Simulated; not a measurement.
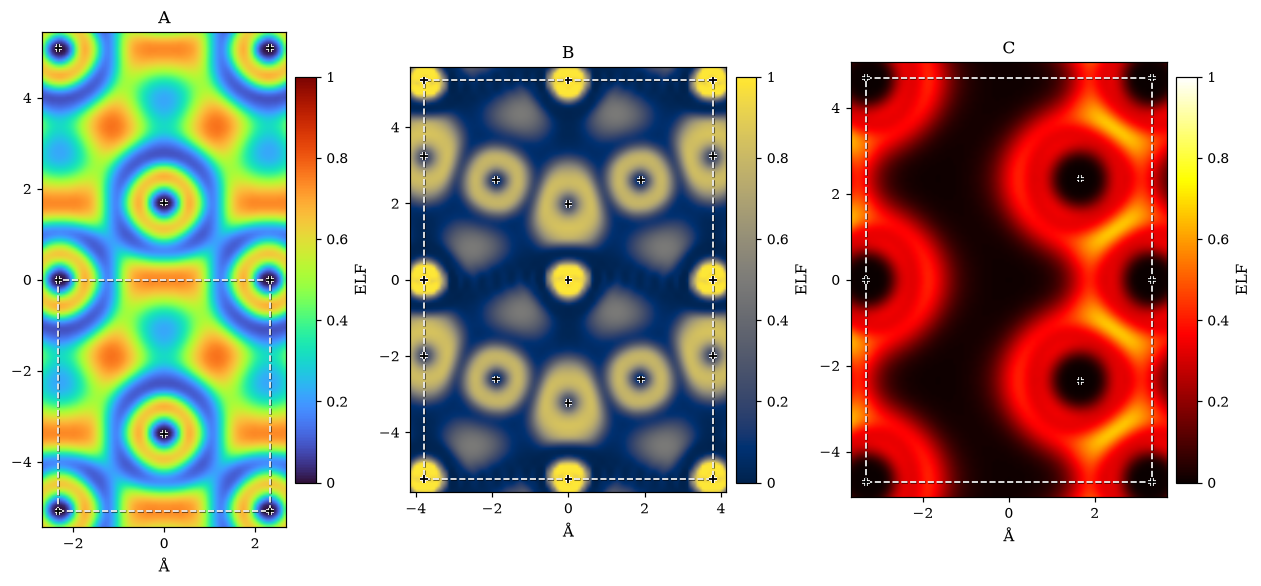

The electron localisation function of 3 systems, each on a plane through atoms (crosses mark nuclei in the plane).

Method: DFT PBE, scalar-relativistic, plane waves, PAW.

System 1: LiNbO₃, the (101) plane of the calculation cell. Space group R-3c; a cell that goes back to a database of computed crystals (as listed there, or changed since), not necessarily the ambient phase.

```xyz
40
Lattice="-5.2230 -3.0155 4.5983 5.2230 -3.0155 4.5983 0.0000 6.0310 4.5983" Properties=species:S:1:pos:R:3 pbc="T T T"
Li    0.0000    0.0000    3.4487
Li    0.0000   -3.0155    8.0470
Li   -2.6115    1.5078    8.0470
Li    2.6115    1.5078    8.0470
Li    0.0000    0.0000   10.3461
Li    0.0000    3.0155    5.7479
Li    2.6115   -1.5078    5.7479
Li   -2.6115   -1.5078    5.7479
Nb    0.0000    0.0000    6.8974
Nb    0.0000    3.0155    2.2991
Nb    2.6115   -1.5078    2.2991
Nb   -2.6115   -1.5078    2.2991
Nb    2.6115    1.5078    4.5983
Nb   -2.6115    1.5078    4.5983
Nb    0.0000   -3.0155    4.5983
Nb    0.0000    0.0000    0.0000
O    -0.6248   -1.5078    5.7479
O     4.5982   -1.5078    5.7479
O     1.9867    3.0155    5.7479
O     1.9867    0.0000   10.3461
O    -0.9934    1.2949    5.7479
O    -0.9934   -1.7206   10.3461
O    -3.6049   -3.2283    5.7479
O     1.6181   -3.2283    5.7479
O     0.6248    1.5078    8.0470
O    -4.5982    1.5078    8.0470
O    -1.9867   -3.0155    8.0470
O    -1.9867    0.0000    3.4487
O    -1.6181   -0.2128    8.0470
O     3.6049   -0.2128    8.0470
O     0.9934   -1.7206    3.4487
O     0.9934   -4.7361    8.0470
O     0.9934   -1.2949    8.0470
O     0.9934    1.7206    3.4487
O     3.6049    3.2283    8.0470
O    -1.6181    3.2283    8.0470
O     1.6181    0.2128    5.7479
O    -3.6049    0.2128    5.7479
O    -0.9934    1.7206   10.3461
O    -0.9934    4.7361    5.7479
```

System 2: Ti, the (110) plane of the conventional cell. Space group P6₃/mmc; computed without spin polarisation.

```
Ti
1.0
     2.93858    0.00000    0.00000
    -1.46929    2.54489    0.00000
     0.00000    0.00000    4.65043
Ti
2
Direct
  0.33333 0.66667 0.25000
  0.66667 0.33333 0.75000
```

System 3: Sn, the (110) plane of the conventional cell. Space group Fd-3m.

> Match each panel to its system.

Panel A is system 2, Ti: the plane holds Ti. Ti–Ti (2.88 Å): the ELF is about 0.20 at the midpoint (no localised pair shows between them). Panel B is system 1, LiNbO₃: the plane holds Li, Nb and O. Li–O (1.99 Å): the ELF peaks at about 0.85 in the valence shell of O, 0.6 Å from its nucleus, and falls to about 0 next to Li: a largely ionic contact. Panel C is system 3, Sn: the plane holds Sn. Sn–Sn (2.88 Å): the ELF peaks at about 0.65 between the atoms.

Wall time of the runs: PBE single point (2 runs, 2 to 40 atoms), 6.5 to 20 s each on 1 to 4 threads; PBE cell relaxation (2 atoms), 14 s on one thread. They ran on Arm Neoverse V1 or Arm Neoverse V2. Launch command of the longest: `dft run input.yaml --threads 1 --pin off --max-ram 2560MiB --backend cpu --events-out ev --progress --plain --runs-dir out`. This isn't a like-for-like benchmark. The hosts were shared, and the program was a development build.
